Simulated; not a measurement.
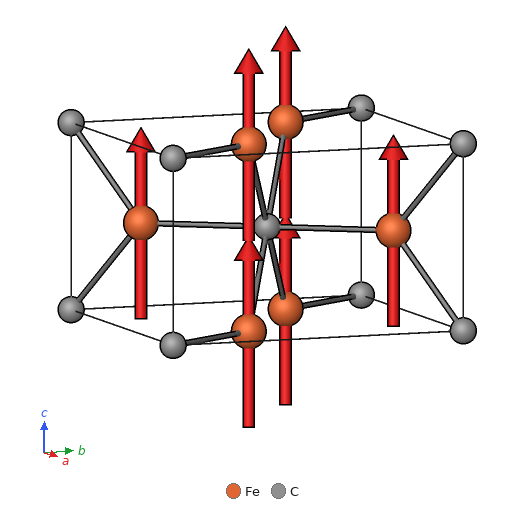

This ball-and-stick model is shown slightly off an axis. The parallelepiped is the simulation cell. Arrows are the site magnetic moments above 0.25 μB (those induced on non-metal atoms are left out); longer means larger, and red and blue are up and down (without spin-orbit coupling the axis itself is arbitrary).

This is the state reached for Fe$_{2}$C. Results below were computed with an electronic-structure code, DFT PBEsol, scalar-relativistic, plane waves, PAW; the settings were plane waves up to 420 eV, k-points on an 8×6×10 grid, Gaussian smearing of 0.05 eV, collinear spins.

### What do the arrows say about the order?

Ferromagnetic (within this cell). Site moments: 4 Fe +1.4 μB. The net spin moment of the whole cell is 5.8 μB.

The structure was taken from an entry, possibly a prediction, of the Crystallography Open Database. The atoms were relaxed in a fixed cell with DFT PBEsol, scalar-relativistic, plane waves, PAW.

Timing: the PBEsol relaxation behind this (6 atoms in its input) took 8.7 s (wall time) on 4 threads of Intel Xeon Platinum 8488C (Sapphire Rapids), with a peak memory of 0.73 GiB. The host was shared with other jobs. The program was a development build.
